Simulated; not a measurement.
Run report: AlIn$_{15}$Ga$_{16}$As$_{32}$, single-point calculation (part 2 of 3)

The same run, continued: AlIn$_{15}$Ga$_{16}$As$_{32}$ (defect cell, 64 atoms in the cell); DFT PBE, scalar-relativistic, plane waves, PAW, spin-polarised; cutoff 420 eV, 1×1×1 k-mesh, Gaussian smearing of 0.05 eV, collinear spins. The structure derives from a Materials Project entry.

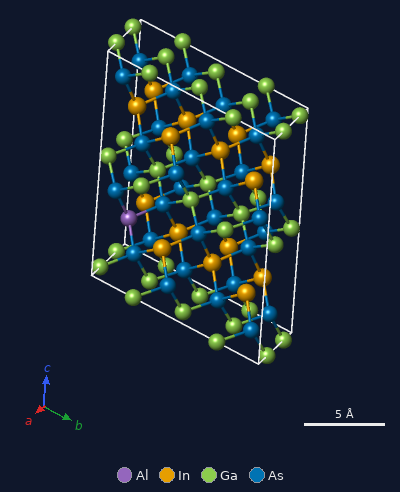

The input geometry (ball-and-stick view of the cell of the calculation, seen slightly off an axis). An atom can appear more than once, as a periodic image.

**Log, continued**
```
SCF iter   1: F=—  HF=-300450.842612 eV  |F-HF|=—  |Δ(HF+E_count)|=         —  Δρ=1.64e-2 (↑1.64e-2 ↓1.64e-2)  dr2=2.50e1  dr2_m=2.02e-1  M=0.173 μB ∫|m|=0.224 μB  β_m=0.30  ethr=2.82e-3  ⟨swp⟩=1.0  Hψ=5237  notcnv=0
preconditioner: auto → Kerker (q_TF=auto, 2.447 Å⁻¹)  [metal: Δε(μ)=0.004 eV  Ē_g=13.387 eV  σ=0.050 eV  W_gap=0.05  n_scr=436 (ndim 8)  ℏωp=21.4 eV  f_vac=0.011  D(μ)=46.69/eV (n_scr^D=312)]
spin=Collinear: Kerker preconditioning applied to the charge; magnetization (m = ρ↑ − ρ↓) channel mixes plain (no charge-response kernel on spin).
SCF iter   2: F=—  HF=-300447.953997 eV  |F-HF|=—  |Δ(HF+E_count)|=    2.89e0  Δρ=1.28e-2 (↑1.28e-2 ↓1.28e-2)  dr2=1.46e1  dr2_m=9.98e-2  M=0.151 μB ∫|m|=0.195 μB  β_m=0.30  ethr=2.82e-3  ⟨swp⟩=2.0  Hψ=1150  notcnv=0
SCF iter   3: F=—  HF=-300444.898797 eV  |F-HF|=—  |Δ(HF+E_count)|=    3.06e0  Δρ=3.86e-3 (↑3.61e-3 ↓3.86e-3)  dr2=9.42e-1  dr2_m=4.92e-2  M=0.135 μB ∫|m|=0.172 μB  β_m=0.30  ethr=1.65e-3  ⟨swp⟩=4.0  Hψ=1743  notcnv=0
SCF iter   4: F=—  HF=-300444.727179 eV  |F-HF|=—  |Δ(HF+E_count)|=   1.72e-1  Δρ=2.44e-3 (↑2.18e-3 ↓2.44e-3)  dr2=3.33e-1  dr2_m=2.43e-2  M=0.121 μB ∫|m|=0.153 μB  β_m=0.30  ethr=1.06e-4  ⟨swp⟩=2.0  Hψ=2114  notcnv=0  defer=170
SCF iter   5: F=—  HF=-300444.817187 eV  |F-HF|=—  |Δ(HF+E_count)|=   9.00e-2  Δρ=1.67e-3 (↑1.55e-3 ↓1.67e-3)  dr2=1.22e-1  dr2_m=1.21e-2  M=0.109 μB ∫|m|=0.136 μB  β_m=0.30  ethr=3.76e-5  ⟨swp⟩=2.0  Hψ=1312  notcnv=0  defer=170
SCF iter   6: F=—  HF=-300444.869447 eV  |F-HF|=—  |Δ(HF+E_count)|=   5.23e-2  Δρ=1.02e-3 (↑1.02e-3 ↓9.78e-4)  dr2=3.58e-2  dr2_m=5.99e-3  M=0.099 μB ∫|m|=0.122 μB  β_m=0.30  ethr=1.37e-5  ⟨swp⟩=2.0  Hψ=1784  notcnv=0  defer=170
SCF iter   7: F=—  HF=-300444.886233 eV  |F-HF|=—  |Δ(HF+E_count)|=   1.68e-2  Δρ=6.21e-4 (↑6.21e-4 ↓5.42e-4)  dr2=6.00e-3  dr2_m=2.97e-3  M=0.090 μB ∫|m|=0.110 μB  β_m=0.30  ethr=4.04e-6  ⟨swp⟩=2.0  Hψ=1462  notcnv=0  defer=170
Mixer restart at iter 7: flushing history
spin-set hold released at iteration 7 (site moments contracting): the magnetisation degrees of freedom join the quasi-Newton model from the next iteration; the mixer history was flushed
SCF iter   8: F=—  HF=-300444.888083 eV  |F-HF|=—  |Δ(HF+E_count)|=   1.85e-3  Δρ=4.41e-4 (↑4.41e-4 ↓3.97e-4)  dr2=4.01e-3  dr2_m=1.48e-3  M=0.082 μB ∫|m|=0.100 μB  β_m=0.62  ethr=6.77e-7  ⟨swp⟩=3.0  Hψ=1739  notcnv=0  defer=170
SCF iter   9: F=—  HF=-300444.892609 eV  |F-HF|=—  |Δ(HF+E_count)|=   4.53e-3  Δρ=8.44e-5 (↑8.18e-5 ↓8.44e-5)  dr2=8.21e-4  dr2_m=1.10e-5  M=0.057 μB ∫|m|=0.067 μB  β_m=0.63  ethr=4.52e-7  ⟨swp⟩=2.0  Hψ=1154  notcnv=0  defer=170
SCF iter  10: F=—  HF=-300444.893322 eV  |F-HF|=—  |Δ(HF+E_count)|=   7.13e-4  Δρ=5.06e-5 (↑5.01e-5 ↓5.06e-5)  dr2=3.99e-4  dr2_m=3.62e-6  M=0.045 μB ∫|m|=0.052 μB  β_m=0.82  ethr=9.26e-8  ⟨swp⟩=3.0  Hψ=2038  notcnv=0  defer=170
SCF iter  11: F=—  HF=-300444.893800 eV  |F-HF|=—  |Δ(HF+E_count)|=   4.79e-4  Δρ=2.56e-5 (↑2.41e-5 ↓2.56e-5)  dr2=7.46e-5  dr2_m=4.25e-7  M=0.023 μB ∫|m|=0.027 μB  β_m=0.75  ethr=4.50e-8  ⟨swp⟩=2.0  Hψ=1464  notcnv=0  defer=170
SCF iter  12: F=—  HF=-300444.894126 eV  |F-HF|=—  |Δ(HF+E_count)|=   3.25e-4  Δρ=1.08e-5 (↑9.84e-6 ↓1.08e-5)  dr2=2.12e-5  dr2_m=2.49e-7  M=0.016 μB ∫|m|=0.018 μB  β_m=0.79  ethr=8.42e-9  ⟨swp⟩=2.0  Hψ=1464  notcnv=0  defer=170
SCF iter  13: F=—  HF=-300444.894126 eV  |F-HF|=—  |Δ(HF+E_count)|=   1.02e-7  Δρ=5.43e-6 (↑5.19e-6 ↓5.43e-6)  dr2=6.91e-6  dr2_m=7.32e-8  M=0.010 μB ∫|m|=0.011 μB  β_m=0.80  ethr=2.39e-9  ⟨swp⟩=2.0  Hψ=1464  notcnv=0  defer=170
SCF iter  14: F=—  HF=-300444.894126 eV  |F-HF|=—  |Δ(HF+E_count)|=   6.15e-7  Δρ=2.67e-6 (↑2.67e-6 ↓2.48e-6)  dr2=2.14e-6  dr2_m=2.62e-8  M=0.006 μB ∫|m|=0.007 μB  β_m=0.90  ethr=7.80e-10  ⟨swp⟩=2.0  Hψ=1372  notcnv=0  defer=170
SCF iter  15: F=—  HF=-300444.894127 eV  |F-HF|=—  |Δ(HF+E_count)|=   6.11e-7  Δρ=1.33e-6 (↑1.33e-6 ↓1.05e-6)  dr2=4.99e-7  dr2_m=6.65e-9  M=0.003 μB ∫|m|=0.004 μB  β_m=0.95  ethr=2.42e-10  ⟨swp⟩=2.0  Hψ=1154  notcnv=0  defer=170
SCF iter  16: F=-300444.894127 eV  HF=-300444.894127 eV  |F-HF|=4.91e-8  |Δ(HF+E_count)|=   7.71e-8  Δρ=5.60e-7 (↑5.60e-7 ↓4.82e-7)  dr2=7.30e-8  dr2_m=1.02e-9  M=0.001 μB ∫|m|=0.001 μB  ethr=1.13e-11  ⟨swp⟩=7.0  Hψ=4817  notcnv=0
SCF 1 converged in 16 iterations: F = -300444.894127 eV  dr2 = 7.30e-8
  greatest PAW one-centre occupation: 0.999 electrons in one spin orbital (limit 2), on the As atom at site 36 (counted from 0), in its partial waves of l = 2
WARN: the starting moments were not kept: the SCF closed with an absolute magnetisation of 1.3e-3 μB, where they sum to 1 μB in size (5 sites). That is at most 0.1 of that sum. Measured as dr2_m measures the in/out step, that magnetisation stands 9.7e-9 eV from none, at or under the dr2_threshold of 1.0e-7 eV: it is no larger than a step whose dr2_m would equal this threshold. The system may hold no moment; this SCF shows only that its start led to no more than that. To try another start: raise the starting moments (crystal.atoms[].spin, magnetization.per_species, magnetization.initial_magnetization, or on a non-collinear deck that types none of these the spinor_matrix: blocks that start its atoms; where the total moment is fixed, keep their sum and leave initial_magnetization as it is; typed ones take the place of any that the run laid by itself, positive ones on a crystal's lanthanoids without a Hubbard term where scf.initial_density.shell_occupations: [] is typed) or, if the notice of its spin-set hold's release reads "site moments contracting" or "site moments show no strong build", lengthen the hold (scf.mixing.spin_hold: { on: { confirm: 4 } }). Each may lead to a state that holds a moment. A second SCF, from the converged charge density, with the starting moments and any scf.initial_density.shell_occupations laid on it anew, would have followed, and was not run: the deck does not ask for one (magnetization.retry_lost_moments is false, the default). To let it run, set magnetization.retry_lost_moments: true and run the deck again, where that key's refused combinations let it; where memory then withholds it, that run's warning says so.
SCF converged after 16 iterations
Magnetization: 0.0012 μB (443.0006 up, 442.9994 down)
Absolute magnetization: 0.0014 μB (∫|ρ↑−ρ↓|, with the PAW one-centre terms)
Spin contamination: 0.0000 ħ² per cell (⟨S²⟩ above its minimum at these occupations)
Per-site moments (μB) at R_I (Å): [(2.3978236352580922e-6, 1.036259138481797), (1.915487624791489e-6, 1.0967967708212323), (1.7974452422459698e-6, 1.096975338878754), (1.4684802724426802e-6, 1.0971492060897068), (1.795712971336079e-6, 1.097218673937821), (1.4620296290334743e-6, 1.0966655643141823), (2.153057127927165e-6, 1.0963054414605773), (9.591986274969346e-7, 1.1009856469056716), (2.1562374161811414e-6, 1.096299932375012), (9.60391963341372e-7, 1.1010165514699195), (1.7987397724118487e-6, 1.0972842705623547), (1.4618988639262713e-6, 1.0966419066695137), (1.797114443347156e-6, 1.0969825886446942), (1.4700737673764233e-6, 1.097449648349168), (7.122812694820256e-7, 1.0993384632945264), (1.9187973232407707e-6, 1.097135445598731), (3.2945026370682176e-7, 1.0382198100895565), (3.305042185929494e-7, 1.038479131205111), (3.318944852735939e-7, 1.0385334194919327), (6.225921269058941e-7, 1.0383459869553981), (3.309014778042595e-7, 1.0382872852580354), (6.145310082094244e-7, 1.0383607664755001), (3.2946087930795577e-7, 1.0382631262842532), (3.277578108174557e-7, 1.038466177504615), (6.138920756299814e-7, 1.038296102527468), (6.214486183101518e-7, 1.0379004460105987), (6.182115023185965e-7, 1.0378845119514477), (3.315705988561973e-7, 1.0382197884607969), (6.172327837315813e-7, 1.0380382719688197), (3.374716175021829e-7, 1.0379324773012684), (6.172449589879032e-7, 1.038227884930307), (6.149198296618984e-7, 1.0378264735002578), (1.730609960213489e-5, 1.0363469398048795), (2.1151275578483723e-5, 1.0407158641095686), (1.7381630706695748e-5, 1.0362611417554068), (2.14972816306168e-5, 1.0398647489287276), (2.281343684372171e-5, 1.0378845119514477), (2.111469389003061e-5, 1.0406203314298712), (2.2776877791964888e-5, 1.0379004460105987), (2.0965593607798065e-5, 1.0382197884607969), (2.0936839677719605e-5, 1.0379324773012684), (2.278314682499206e-5, 1.0380382719688197), (2.111991715680947e-5, 1.0407514070301047), (2.2808809754230105e-5, 1.0378264735002578), (2.1481078741805038e-5, 1.0397873708602634), (1.805660465329424e-5, 1.0389644172629202), (2.1104798954278275e-5, 1.0405304932092643), (1.8054557637205008e-5, 1.0388958967500306), (2.095318015618214e-5, 1.038300797131174), (2.0978191364154105e-5, 1.038466177504615), (1.8070452150881702e-5, 1.039076377573285), (1.7346926242516306e-5, 1.0364574147996928), (2.2714109068545553e-5, 1.0383607664755001), (2.1200477170598035e-5, 1.0411052471814601), (2.27007454686505e-5, 1.038296102527468), (2.115186654441563e-5, 1.04118373463832), (2.1119767455657603e-5, 1.041057382644839), (2.2708896837981886e-5, 1.038227884930307), (2.1154750777316697e-5, 1.0411121848194786), (2.271920809107507e-5, 1.0383459869553981), (1.728075071655013e-5, 1.036259138481797), (1.8081191806547243e-5, 1.039352687711302), (2.1480446163219367e-5, 1.0402467459218434), (2.1483792143589358e-5, 1.0402582883054456)]
Free energy (F): -300444.894127 eV
Harris-Foulkes:  -300444.894127 eV  (|F-HF|=4.91e-8)
Internal energy: -300444.835835 eV  (E = F + TS)
E sigma→0 (E₀):  -300444.864981 eV
Entropy (-TS):   -0.058292 eV (-0.911 meV/atom)
Fermi energy:    7.163890 eV
--- Per-component energies (eV) ---
  E_band       = -10567.450024
  E_kinetic    = 8795.990052
  E_local      = -117795.377494  (includes V_loc(G=0)·N_el)
  E_nonlocal   = -9146.232625
  E_hartree    = 58131.461574
  E_xc         = -6890.372942
  E_vxc        = -4956.614248  (∫ρ·V_xc dr)
  E_paw        = -153349.573890  (= ΣΔE_a)
  E_vpaw       = -3728.155306  (= ΣTr[D̂ρ^β])
  E_aug_tail   = -0.001025  (compensation charges beyond the density's cutoff)
  E_ewald      = -80190.729486
  E_smearing   = -0.058292  (= −TS)
  E_closure    = 0.000000  (closes the sum)
  Σ components = -300444.894127   (vs F -300444.894127, Δ=0.00e0)
--- Forces (eV/Å), atoms counted from 1 ---
  atom   1  Al     0.00378696    -0.00461576    -0.00272550
  atom   2  In     0.00203339    -0.00042273     0.01412611
  atom   3  In    -0.00110236     0.01863214     0.00699711
  atom   4  In    -0.00157349    -0.03419216     0.01021884
  atom   5  In    -0.02170448     0.00057365    -0.00560170
  atom   6  In    -0.03480109     0.00066413    -0.00840742
  atom   7  In     0.00105267    -0.00153807     0.00579303
  atom   8  In    -0.00180360    -0.00742084    -0.00357371
  atom   9  In     0.00225487     0.00031954     0.00605729
  atom  10  In     0.00484269     0.00389895    -0.00041930
  atom  11  In     0.01946886     0.00298527    -0.00143928
  atom  12  In     0.02066120     0.00209922    -0.00407605
  atom  13  In    -0.00255304    -0.01681187     0.00779274
  atom  14  In    -0.00199925     0.04511396     0.02196815
  atom  15  In    -0.00204765    -0.00258830     0.00293398
  atom  16  In     0.00114770    -0.00139926    -0.01159635
  atom  17  Ga    -0.01483887    -0.00354335    -0.01864352
  atom  18  Ga     0.00447063    -0.01800122     0.01886138
  atom  19  Ga     0.00412320     0.01886460     0.01746400
  atom  20  Ga     0.01134883     0.00646862     0.00130103
  atom  21  Ga     0.00061447    -0.00503528     0.01185231
  atom  22  Ga    -0.01582623    -0.00125803     0.00154705
  atom  23  Ga     0.02263885    -0.00068915    -0.01725201
  atom  24  Ga     0.00121299     0.00922738     0.01491200
  atom  25  Ga    -0.01394182     0.00197509    -0.00107096
  atom  26  Ga     0.00448123    -0.01507395     0.00586751
  atom  27  Ga     0.00170283     0.01428315     0.00526759
  atom  28  Ga     0.01831194     0.00017479    -0.01507015
  atom  29  Ga    -0.00665757    -0.01394247     0.00465252
  atom  30  Ga    -0.01548050     0.00132335    -0.01513333
  atom  31  Ga     0.01646116    -0.00457247     0.00192456
  atom  32  Ga    -0.00343632     0.01610755     0.00733374
  atom  33  As     0.02243795     0.00263310    -0.01463636
  atom  34  As    -0.00230125    -0.01844451    -0.00566357
  atom  35  As    -0.02143175     0.00133585    -0.01188092
  atom  36  As     0.00923714     0.00266192    -0.01189958
  atom  37  As     0.00018838    -0.02776398    -0.00824393
  atom  38  As     0.00212708    -0.01421480    -0.00299360
  atom  39  As    -0.00180126     0.02322956    -0.00380486
  atom  40  As    -0.01815676     0.00092707     0.01515009
  atom  41  As     0.01512535    -0.00084270     0.01662709
  atom  42  As     0.00020480     0.02468015    -0.00508701
  atom  43  As     0.00059699     0.01946950    -0.00389887
  atom  44  As    -0.00042334    -0.02726027    -0.01079242
  atom  45  As    -0.00872733    -0.00251135    -0.01460706
  atom  46  As     0.00873049     0.00151050     0.00664992
  atom  47  As    -0.00112959     0.01307143    -0.00388128
  atom  48  As    -0.00033087    -0.00065397     0.00838677
  atom  49  As    -0.00323297     0.01528167    -0.01752902
  atom  50  As     0.00009512    -0.01517044    -0.01721130
  atom  51  As    -0.00036843     0.00147840    -0.00619783
  atom  52  As    -0.00560552     0.02741246     0.01421205
  atom  53  As     0.02592449     0.00176311     0.00159543
  atom  54  As     0.02010466     0.00703820     0.00373553
  atom  55  As     0.02516467    -0.00051379     0.00297287
  atom  56  As    -0.01962668    -0.00290761    -0.00359390
  atom  57  As    -0.01618785     0.00059469    -0.00154301
  atom  58  As    -0.02394527     0.00379401    -0.00138263
  atom  59  As     0.01721051    -0.00930722     0.00184693
  atom  60  As    -0.02617397    -0.00271116     0.00051987
  atom  61  As    -0.00565636    -0.02706649     0.00967241
  atom  62  As     0.00315949    -0.00837429    -0.01359519
  atom  63  As    -0.00125015    -0.00652493     0.00705840
  atom  64  As     0.00319373     0.00577927     0.00815298
  max |Σ_I F_I| component: 3.23e-7 eV/Å
--- Band table (eV) ---
  k-point 0 ↑: bands = ["-27.8246", "-27.8241", "-27.8241", "-27.8239", "-27.8234", "-27.8228", "-27.8222", "-27.8215", "-27.8196", "-27.8193", ... 323 levels left out ..., "-3.2531", "-2.9262", "-2.9150", "-2.9140", "-2.8970", "-2.8806", "-2.8803", "-2.8783", "-2.8764", "-2.7400", "-2.7394", "-2.7147", "-2.6908", "-2.6896", "0.6426", "0.7299", "1.1024", "1.1045", "1.1519", "1.3840", "1.4014", "1.4018", "1.4051", "1.4250", "1.4316", "1.4317", "1.4386", "1.4723", "1.4973",
      "1.5812", "1.7602", "1.7628", "1.8162", "2.3326", "2.3697", "2.7930", "2.7931", "2.8154", "2.8265", "2.8394", "2.8418", "2.8420", "2.9188", "3.2415", "3.3792", "3.9438", "3.9442", "3.9570", "3.9598", "3.9882", "3.9933", "3.9936", "4.0041", "4.1391", "4.2163", "4.2167", "4.2331", "4.3466", "4.3469", "4.4771", "4.4775", "4.7500", "4.8016", "4.8027", "4.8914", "4.8918", "4.9718", "4.9813", "4.9819",
      "4.9829", "4.9973", "4.9976", "5.0018", "5.0088", "5.0133", "5.2954", "5.3641", "5.3651", "5.3810", "5.4014", "5.4092", "5.4104", "5.4163", "5.4313", "5.4321", "5.7934", "5.8457", "5.8549", "5.8718", "5.9896", "5.9899", "6.0592", "6.0898", "6.0899", "6.0906", "6.1100", "6.1335", "6.1343", "6.1388", "6.2066", "6.2090", "6.2107", "6.2487", "6.3534", "6.3556", "6.4606", "6.4613", "6.8366", "7.0818",
      "7.1623", "7.1645", "7.7167", "7.7187", "8.1793", "8.2143", "8.7565", "8.7574", "8.7823", "8.8471", "9.0000", "9.0324", "9.1590", "9.1611", "9.1782", "9.2346", "9.7866", "9.8276", "9.8281", "9.8554", "9.8686", "9.8834", "9.9148", "9.9149", "9.9408", "10.0793", "10.1195", "10.1201", "10.1373", "10.1727", "10.2021", "10.2206", "10.2210", "10.2346", "10.3092", "10.3967", "10.4485", "10.4490", "10.5184", "10.5201",
      "10.5325", "10.5329", "10.5363", "10.5421", "10.9784", "10.9835", "10.9859", "11.2908", "11.3208", "11.4945", "11.4988", "11.6148", "11.6164", "11.6840", "11.7402", "11.7421", "11.7642", "11.7761", "11.7788", "11.7827", "11.7960", "11.8022", "11.8075", "11.8548", "11.8571", "11.9247", "11.9874", "12.0445", "12.0804", "12.0900", "12.0914", "12.1235", "12.1246", "12.1448", "12.1571", "12.1584", "12.1745", "12.1771", "12.2028", "12.2035",
      "12.2708", "12.3391", "12.3548", "12.4209", "12.4845", "12.4908", "12.4914", "12.5176", "12.5235", "12.5244", "12.5436"]
```

The run behind this (64 atoms in its input) took 2.4 min on 8 threads of Arm Neoverse V1, with a peak memory of 4.6 GiB. Command: `dft run input.yaml --threads 8 --pin off --max-ram 16384MiB --backend cpu --events-out ev --progress --plain --runs-dir out`. The host was shared with other jobs. The program was a development build.
